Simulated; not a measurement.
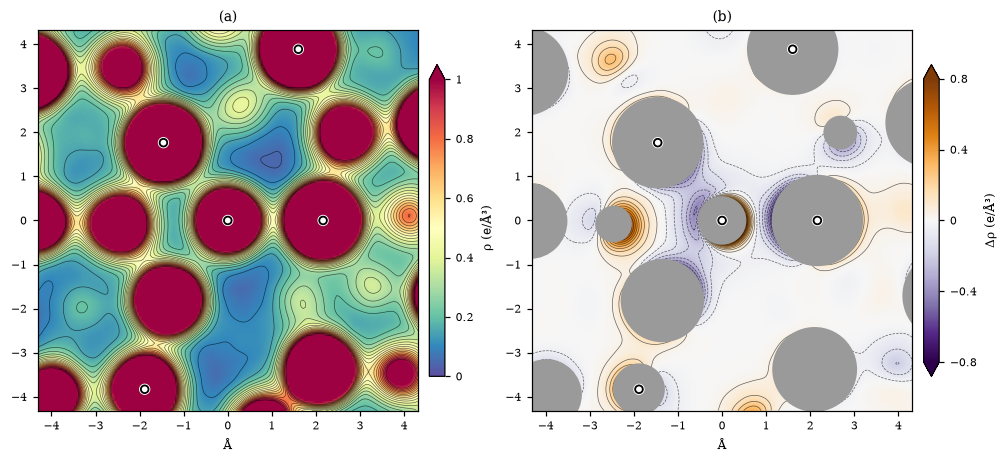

A point defect in ZrO2, in a 48-site supercell (relaxed): (a) valence pseudo-density and (b) its difference from the perfect crystal, on a plane through the defect site (centre) and two of its neighbours; periodic copies of the defect may show near the edges. Circles mark nuclei; grey discs cover the cores in (b).

Host space group Pca2_1; k mesh 2×2×2, Gaussian smearing of 0.05 eV; spin-polarised. Periodic copies of the defect are only 8.9 Å apart, so its states may overlap. The defect started at one place with small seeded moments; other sites and spin states weren't tried.

Theory: DFT PBE, scalar-relativistic, plane waves, PAW.

> Which defect is it: a zirconium vacancy, F on an oxygen site or interstitial Li?

F on an oxygen site: the site holds an atom whose density differs from that of its host twins. Counted by group (filled d shells left out), the cell holds 1 valence electron more than the perfect one, and no moment. The electron count is odd, yet no moment remains: both spins share partly filled bands (by smearing, or filled at some k-points only), which isn't shown to be the ground state.

Time and hardware: 3 timed runs behind this (inputs of 48 atoms) took 6 s to 2.3 min of wall time each, on 4 threads of Intel Xeon 6975P-C (Granite Rapids). Launch command: `dft run input.yaml --threads 4 --pin off --max-ram 10240MiB --backend cpu --events-out ev --progress --plain --runs-dir out`. The machines were shared with other jobs. The program was a development build.
